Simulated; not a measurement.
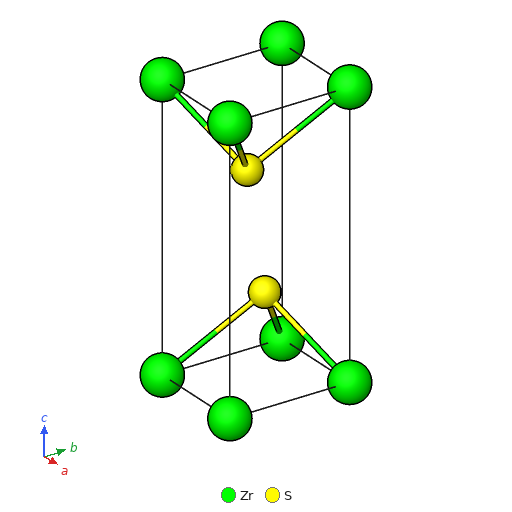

System: ZrS₂, space group P-3m1 (No. 164). The picture shows the conventional cell.

The given structure:
```xyz
3
Lattice="3.6541 0.0000 0.0000 -1.8271 3.1645 0.0000 0.0000 0.0000 5.8686" Properties=species:S:1:pos:R:3 pbc="T T T"
Zr    0.0000    0.0000    0.0000
S     0.0000    2.1097    1.4565
S     1.8271    1.0548    4.4122
```

Method: infrared-active and silent optical phonons at the zone centre of an insulator with atoms at rest in the given cell, intensity summed over the level, zero macroscopic field, imaginary frequencies are negative; PAW. Level: PBE with D3(BJ), no spin polarisation.

wave cutoff 420 eV; k mesh 12×12×6; occupations fixed; pressure −1 GPa.

Predict the infrared spectrum of the zone-centre phonons.

The strongest infrared line is at 152.6 cm⁻¹, and no other reaches 6 % of it.

| frequency (cm⁻¹) | degeneracy | infrared ((D/Å)²/amu) |
| --- | --- | --- |
| 152.6 | 2 | 59.2 |
| 246.9 | 2 | 0 |
| 314.4 | 1 | 0 |
| 319.9 | 1 | 2.31 |

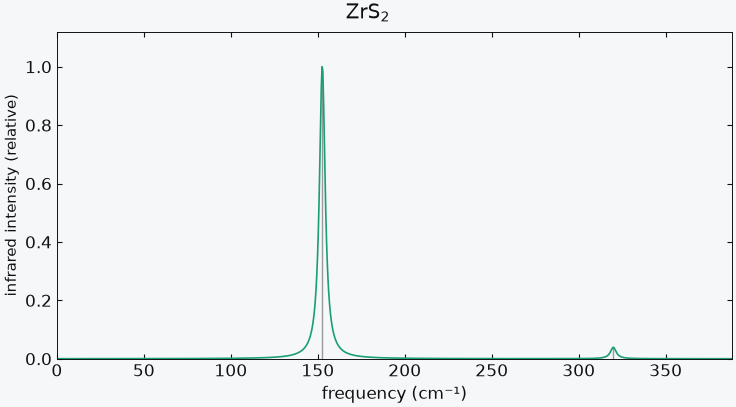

Lines are broadened by Lorentzians of 4 cm⁻¹ full width; the spectrum is scaled to its strongest line. These are zero-field (TO) frequencies; inactive modes don't show.

The PBE+D3(BJ) phonon run behind this took 6.2 min of wall time on one thread of Intel Xeon at 2.7 GHz, with a peak memory of 1.4 GiB. Launch command: `dft run input.yaml --threads 1 --pin off --max-ram 3072MiB --backend cpu --events-out ev --progress --plain --runs-dir out`. The host was shared, and the program was a development build.
